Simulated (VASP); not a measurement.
## Band-structure calculation of AgI

The run: band-structure calculation of AgI (Fm-3m, 2 atoms in the cell). Method and program: DFT, PBE, plane waves, PAW (VASP 6.6.1).

The structure derives from a Materials Project entry. The geometry comes from this level: r2SCAN (a point of a series of strains). It belongs to a series of runs on one base structure; here: hydrostatic strain +5.6%.

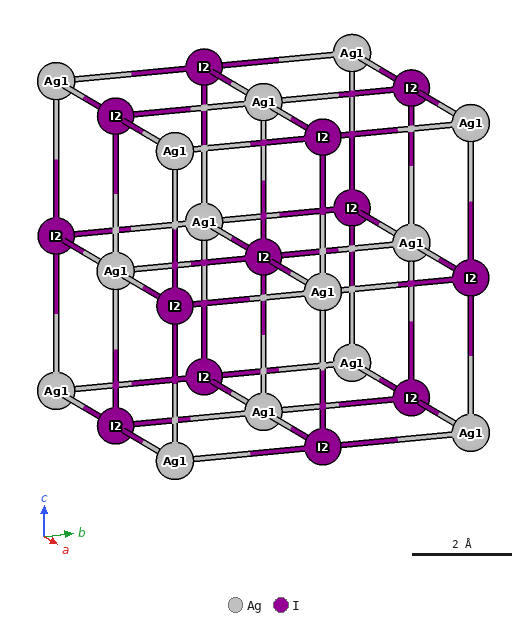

The input geometry (ball-and-stick view of the cell 4 times as large as that of the calculation, set on its symmetry axes, seen slightly off an axis; atoms are numbered from 1 in the order of the input).

### INCAR
```
ENCUT = 520.000000
SIGMA = 0.020000
EDIFF = 1.00e-07
GGA = PE
PREC = Accurate
IBRION = -1
ISIF = 2
ISMEAR = -1
NBANDS = 16
NELM = 120
NSW = 0
LASPH = .TRUE.
LCHARG = .TRUE.
LELF = .TRUE.
LWAVE = .FALSE.
LREAL = .FALSE.
```

### KPOINTS
```
KPOINTS created by Atomic Simulation Environment
0
Gamma
8 8 8
0 0 0
```

### KPOINTS_OPT
```
special points
7
Reciprocal
0.0000000000 0.0000000000 0.0000000000 1
0.5000000000 0.0000000000 0.5000000000 1
0.6250000000 0.2500000000 0.6250000000 1
0.3750000000 0.3750000000 0.7500000000 1
0.5000000000 0.5000000000 0.5000000000 1
0.5000000000 0.2500000000 0.7500000000 1
0.0000000000 0.0000000000 0.5000000000 1
```

### POSCAR
```
Ag I
 1.0000000000000000
     0.0000000000000000    3.2346722512000001    3.2346722512000001
     3.2346722512000001    0.0000000000000000    3.2346722512000001
     3.2346722512000001    3.2346722512000001    0.0000000000000000
 Ag  I
   1   1
Cartesian
  0.0000000000000000  0.0000000000000000  0.0000000000000000
  3.2346722511999997  3.2346722511999997  3.2346722511999997
```

Run as:
```bash
mpirun -np 1 vasp_std
```

### OSZICAR
```
N       E                     dE             d eps       ncg     rms          rms(c)
DAV:   1     0.851595229409E+02    0.85160E+02   -0.77028E+03   952   0.947E+02
DAV:   2    -0.156628594052E+01   -0.86726E+02   -0.80229E+02  1136   0.189E+02
DAV:   3    -0.454215113720E+01   -0.29759E+01   -0.29699E+01  1136   0.361E+01
DAV:   4    -0.458253531835E+01   -0.40384E-01   -0.40383E-01  1416   0.398E+00
DAV:   5    -0.458271196678E+01   -0.17665E-03   -0.17665E-03  1168   0.219E-01    0.328E+00
DAV:   6    -0.448688487169E+01    0.95827E-01   -0.18352E-01  1080   0.615E+00    0.259E+00
DAV:   7    -0.448338090049E+01    0.35040E-02   -0.44800E-02  1032   0.136E+00    0.114E+00
DAV:   8    -0.448346608613E+01   -0.85186E-04   -0.42730E-03  1168   0.582E-01    0.267E-01
DAV:   9    -0.448355694435E+01   -0.90858E-04   -0.60264E-04  1112   0.287E-01    0.607E-02
DAV:  10    -0.448355396733E+01    0.29770E-05   -0.52094E-05  1152   0.917E-02    0.259E-02
DAV:  11    -0.448356559081E+01   -0.11623E-04   -0.27962E-05  1128   0.447E-02    0.146E-02
DAV:  12    -0.448356423903E+01    0.13518E-05   -0.34190E-06   984   0.180E-02    0.841E-03
DAV:  13    -0.448356418866E+01    0.50363E-07   -0.32418E-07  1216   0.401E-03
   1 F= -.44835642E+01 E0= -.44835642E+01  d E =-.649749E-11
       N       E                     dE             ncg
DAV:   1     0.128648914506E+04   -0.29902E+04      224
DAV:   2     0.656261366175E+03   -0.63023E+03      288
DAV:   3     0.634870647004E+03   -0.21391E+02      288
DAV:   4     0.634594298439E+03   -0.27635E+00      336
DAV:   5     0.634591335651E+03   -0.29628E-02      312
DAV:   6     0.634591236452E+03   -0.99199E-04      328
DAV:   7     0.634591232814E+03   -0.36377E-05      288
DAV:   8     0.634591232666E+03   -0.14831E-06      264
DAV:   9     0.634591232660E+03   -0.60792E-08      256
```

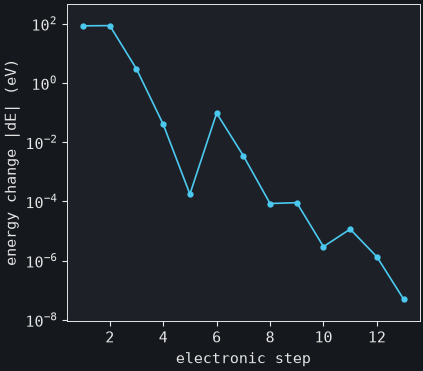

Convergence of the self-consistent field: energy change |dE| against the electronic step. It takes 13 electronic steps. The density is held fixed in the first few steps, and dE rises again when its update begins.

### Parts of OUTCAR
```
k-points           NKPTS =     29   k-points in BZ     NKDIM =     29   number of bands    NBANDS=     16

   NELECT =      18.0000    total number of electrons

   dimension x,y,z NGX =    36 NGY =   36 NGZ =   36
   dimension x,y,z NGXF=    72 NGYF=   72 NGZF=   72

  energy-cutoff  :      520.00
  volume of cell :       67.69
      direct lattice vectors                 reciprocal lattice vectors
     0.000000000  3.234672251  3.234672251    -0.154575166  0.154575166  0.154575166
     3.234672251  0.000000000  3.234672251     0.154575166 -0.154575166  0.154575166
     3.234672251  3.234672251  0.000000000     0.154575166  0.154575166 -0.154575166

 k-points in reciprocal lattice and weights: KPOINTS created by Atomic Simulation Env
   0.00000000  0.00000000  0.00000000       0.002
   0.12500000  0.00000000  0.00000000       0.016
   0.25000000  0.00000000  0.00000000       0.016
   0.37500000  0.00000000  0.00000000       0.016
   0.50000000  0.00000000  0.00000000       0.008
   0.12500000  0.12500000  0.00000000       0.012
   0.25000000  0.12500000  0.00000000       0.047
   0.37500000  0.12500000  0.00000000       0.047
   0.50000000  0.12500000  0.00000000       0.047
  -0.37500000  0.12500000  0.00000000       0.047
  -0.25000000  0.12500000  0.00000000       0.047
  -0.12500000  0.12500000  0.00000000       0.023
   0.25000000  0.25000000  0.00000000       0.012
   0.37500000  0.25000000  0.00000000       0.047
   0.50000000  0.25000000  0.00000000       0.047
  -0.37500000  0.25000000  0.00000000       0.047
  -0.25000000  0.25000000  0.00000000       0.023
   0.37500000  0.37500000  0.00000000       0.012
   0.50000000  0.37500000  0.00000000       0.047
  -0.37500000  0.37500000  0.00000000       0.023
   0.50000000  0.50000000  0.00000000       0.006
   0.37500000  0.25000000  0.12500000       0.047
   0.50000000  0.25000000  0.12500000       0.094
  -0.37500000  0.25000000  0.12500000       0.047
   0.50000000  0.37500000  0.12500000       0.047
  -0.37500000  0.37500000  0.12500000       0.094
  -0.25000000  0.37500000  0.12500000       0.047
  -0.37500000  0.50000000  0.12500000       0.023
  -0.25000000  0.50000000  0.25000000       0.012

 E-fermi :   3.2836

 k-point     1 :       0.0000    0.0000    0.0000
  band No.  band energies     occupation
      1      -9.1513      2.00000
      2       0.2367      2.00000
      3       0.2367      2.00000
      4       0.2726      2.00000
      5       0.2726      2.00000
      6       0.2726      2.00000
      7       1.9262      2.00000
      8       1.9262      2.00000
      9       1.9262      2.00000
     10       3.7631      0.00000
     11      11.0922      0.00000
     12      11.0922      0.00000
     13      11.0922      0.00000
     14      11.9745      0.00000
     15      11.9745      0.00000
     16      11.9745      0.00000

 k-point     2 :       0.1250    0.0000    0.0000
  band No.  band energies     occupation
      1      -9.1036      2.00000
      2       0.1140      2.00000
      3       0.1140      2.00000
      4       0.2086      2.00000
      5       0.2891      2.00000
      6       0.2891      2.00000
      7       1.3273      2.00000
      8       2.0873      2.00000
      9       2.0873      2.00000
     10       4.5156      0.00000
     11      10.0753      0.00000
     12      10.6722      0.00000
     13      10.6722      0.00000
     14      11.6615      0.00000
     15      11.6615      0.00000
     16      11.8838      0.00000

 k-point     3 :       0.2500    0.0000    0.0000
  band No.  band energies     occupation
      1      -8.9831      2.00000
      2      -0.1857      2.00000
      3      -0.1279      2.00000
      4      -0.1279      2.00000
      5       0.3361      2.00000
      6       0.3361      2.00000
      7       0.7826      2.00000
      8       2.4229      2.00000
      9       2.4229      2.00000
     10       5.6520      0.00000
     11       8.9104      0.00000
     12       9.6024      0.00000
     13       9.6024      0.00000
     14      11.8101      0.00000
     15      12.2292      0.00000
     16      12.2292      0.00000

 k-point     4 :       0.3750    0.0000    0.0000
  band No.  band energies     occupation
      1      -8.8544      2.00000
      2      -0.7575      2.00000
      3      -0.3214      2.00000
      4      -0.3214      2.00000
      5       0.3844      2.00000
      6       0.3844      2.00000
      7       0.6952      2.00000
      8       2.7235      2.00000
      9       2.7235      2.00000
     10       6.4143      0.00000
     11       8.1902      0.00000
     12       8.8190      0.00000
     13       8.8190      0.00000
     14      12.3779      0.00000
     15      13.2309      0.00000
     16      13.2309      0.00000

 k-point     5 :       0.5000    0.0000    0.0000
  band No.  band energies     occupation
      1      -8.7984      2.00000
      2      -0.9909      2.00000
      3      -0.3925      2.00000
      4      -0.3925      2.00000
      5       0.4046      2.00000
      6       0.4046      2.00000
      7       0.6944      2.00000
      8       2.8441      2.00000
      9       2.8441      2.00000
     10       6.6178      0.00000
     11       7.9922      0.00000
     12       8.5347      0.00000
     13       8.5347      0.00000
     14      13.1581      0.00000
     15      14.0335      0.00000
     16      14.0335      0.00000

 [... the levels of 23 k-points are left out ...]

 k-point    29 :      -0.2500    0.5000    0.2500
  band No.  band energies     occupation
      1      -8.7340      2.00000
      2      -0.3574      2.00000
      3      -0.0216      2.00000
      4      -0.0216      2.00000
      5       0.4575      2.00000
      6       0.4760      2.00000
      7       0.8501      2.00000
      8       0.8501      2.00000
      9       1.4075      2.00000
     10       5.7435      0.00000
     11       8.8701      0.00000
     12       9.8480      0.00000
     13       9.8480      0.00000
     14      13.5125      0.00000
     15      13.5125      0.00000
     16      15.4300      0.00000

  Total       -1.4558439     -1.4558439     -1.4558439      0.0000000     -0.0000000      0.0000000
  in kB      -34.4591495    -34.4591495    -34.4591495      0.0000000     -0.0000000      0.0000000
  external PRESSURE =     -34.4591495 kB  Pullay stress =       0.0000000 kB

 POSITION                                       TOTAL-FORCE (eV/Angst)
 -----------------------------------------------------------------------------------
      0.00000      0.00000      0.00000         0.000000      0.000000      0.000000
      3.23467      3.23467      3.23467        -0.000000     -0.000000     -0.000000
 -----------------------------------------------------------------------------------
    total drift:                                0.000000      0.000000      0.000000

  FREE ENERGIE OF THE ION-ELECTRON SYSTEM (eV)
  ---------------------------------------------------
  free  energy   TOTEN  =        -4.4835641887 eV

  energy  without entropy=       -4.4835641887  energy(sigma->0) =       -4.48356419
```

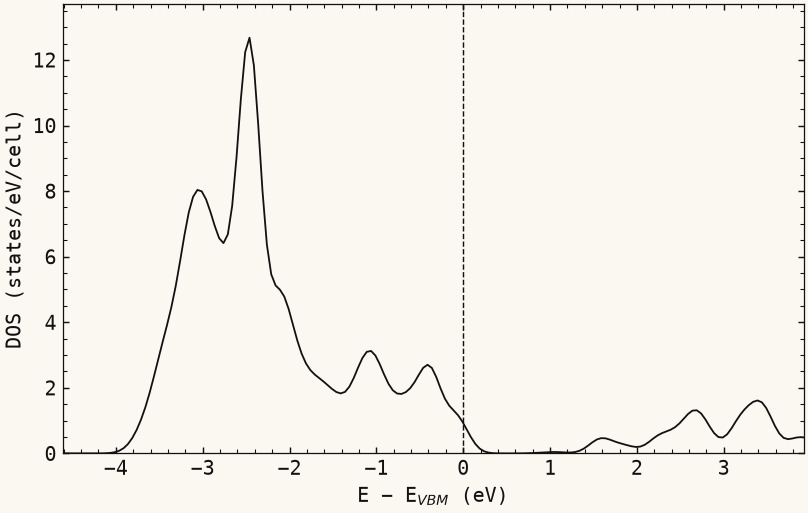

Density of states (the curve is built from the levels of the k mesh with Gaussians 0.3 eV wide, which also blur the band edges), with energies from the valence-band top. There is a gap of 0.92 eV on the k-point mesh. Small ripples come from the finite k-point mesh.

### Summary

```json
{"quantity": "outcome", "value": "converged"}
{"quantity": "space group (tolerance 0.01 Å)", "value": "Fm-3m (225)"}
{"quantity": "electrons treated", "value": "18"}
{"quantity": "free energy", "value": "−4.4836 eV"}
{"quantity": "Fermi energy", "value": "3.284 eV"}
{"quantity": "band gap", "value": "0.92 eV"}
{"quantity": "pressure", "value": "−3.45 GPa"}
{"quantity": "largest force (length of the vector)", "value": "under 0.001 eV/Å"}
{"quantity": "hardware", "value": "1 CPU thread, shared host"}
{"quantity": "wall time", "value": "35 s"}
{"quantity": "peak memory", "value": "0.22 GiB"}
```

### Remarks

Spin-orbit coupling is left out, which matters for I.

Hardware used: one MPI rank of Intel Xeon Platinum 8488C. The machine was shared with other jobs.
